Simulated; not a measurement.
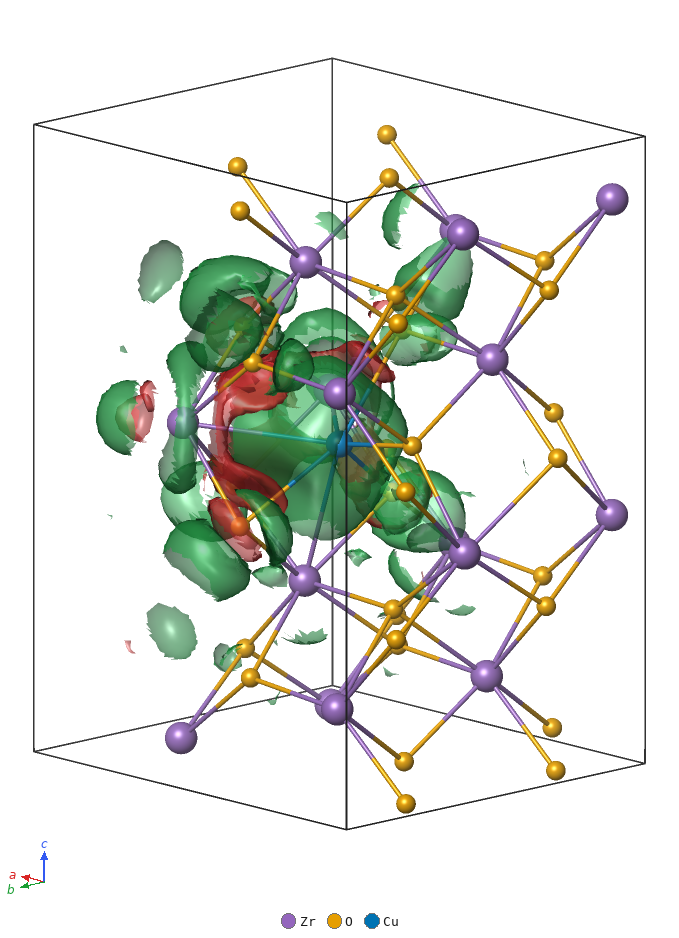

Figure. Interstitial Cu in ZrO2 (48-site supercell, charge +1 at the neutral defect's positions). Change of density from the neutral defect, for each electron removed, positive where density is lost: green surfaces at +0.006 and red ones at −0.006 1/Å³, in the supercell (defect at the centre) seen at an oblique angle (the regions close to the nuclei are left out). Cores are masked to 1.0 Å (Zr), 0.6 Å (O) and 0.9 Å (Cu).

Host space group Pnma; k mesh 2×2×1, Gaussian smearing of 0.05 eV; spin-polarised; the charge is compensated by a uniform background, with no correction for the cell's size. The Cu atom has relaxed 0.9 Å away from where it was put; distances are from its end position. The host cell comes from a database of computed structures, not from a measurement. Periodic copies of the defect are only 6.9 Å apart, so its states may overlap. The defect started at one place with small seeded moments; other sites and spin states weren't tried.

The calculation used DFT PBE, scalar-relativistic, plane waves, PAW.

In a PAW calculation such maps are meaningful between the atoms, not at the nuclei.

Does the defect hold the charge?

The map is the change of the whole density, so it holds the host's screening as well as the carrier: about 30 % of it stands above the even share that like atoms far from the site hold, and about 20 % lies on the four atoms within 2.2 Å of the site, out of 49. The largest shares are on the Cu atom at the site (10 %) and two Zr atoms 2.7 Å from the site (10 % together).
Shares are sums over atomic cells sized by the Bader volumes.
Neither charge state keeps a moment in this calculation; in the one with an odd electron count both spins share partly filled bands, which isn't shown to be the ground state.
The neutral cell has no gap at its Fermi level: its highest electrons sit in a partly filled band, so moments needn't be whole; PBE's narrow gaps, its spreading of carriers and the small cell can add to this.

Timing: 4 timed runs behind this (inputs of 48 to 49 atoms) needed 18 s to 7.6 min of wall time each, on 4 threads of Arm Neoverse N1. Launch command: `dft run input.yaml --threads 4 --pin off --max-ram 10240MiB --backend cpu --events-out ev --progress --plain --runs-dir out`. The machines were shared, and the program was a development build.
